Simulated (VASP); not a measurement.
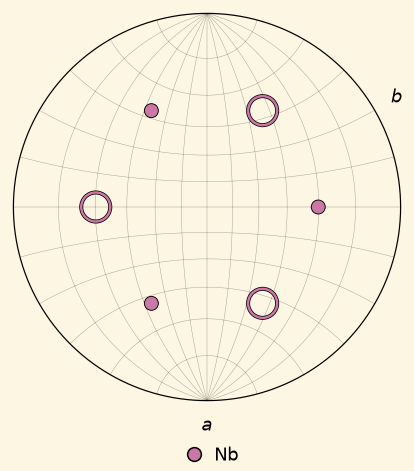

Crystal: Nb₂AsC, a cell listed in the Materials Project, as set up for an electronic-structure calculation. Directions from one carbon atom at (0, 0, 0) to its bonded neighbours, in stereographic projection down c (filled: above the plane of the page or in it, open: below). Geometry calculated from the standardised cell; symmetry tolerance 0.002 Å.

Neighbours are counted up to 2.87 Å for Nb; other elements are left out.

```cif
data_structure
_symmetry_space_group_name_H-M 'P 1'
_symmetry_Int_Tables_number 1
_cell_length_a 3.3572
_cell_length_b 3.3572
_cell_length_c 11.9320
_cell_angle_alpha 90.000
_cell_angle_beta 90.000
_cell_angle_gamma 120.000
_cell_volume 116.47
loop_
_atom_site_label
_atom_site_type_symbol
_atom_site_fract_x
_atom_site_fract_y
_atom_site_fract_z
_atom_site_occupancy
Nb1 Nb 0.33333 0.66667 0.09467 1
Nb2 Nb 0.66667 0.33333 0.59467 1
Nb3 Nb 0.66667 0.33333 0.90533 1
Nb4 Nb 0.33333 0.66667 0.40533 1
As1 As 0.33333 0.66667 0.75000 1
As2 As 0.66667 0.33333 0.25000 1
C1 C 0.00000 0.00000 0.00000 1
C2 C 0.00000 0.00000 0.50000 1
```

Q: How many neighbours are there, and at what angles?

A: 6: 6 Nb at 2.24 Å. Angles between bonds: 83° (6×), 97° (6×), 180° (3×).

Q: What is the site's symmetry in the crystal?

A: Point group -3m (D3d), order 12: one threefold axis, three twofold axes, three mirror planes, an inversion centre. In No. 194, P6₃/mmc this is Wyckoff position 2a.

Time and hardware: the PBE single point behind this (8 atoms in its input) took 3 min on one MPI rank of Intel Xeon Platinum 8488C (Sapphire Rapids). The command was `mpirun -np 1 vasp_std > vasp.out`. The host was shared with other jobs.
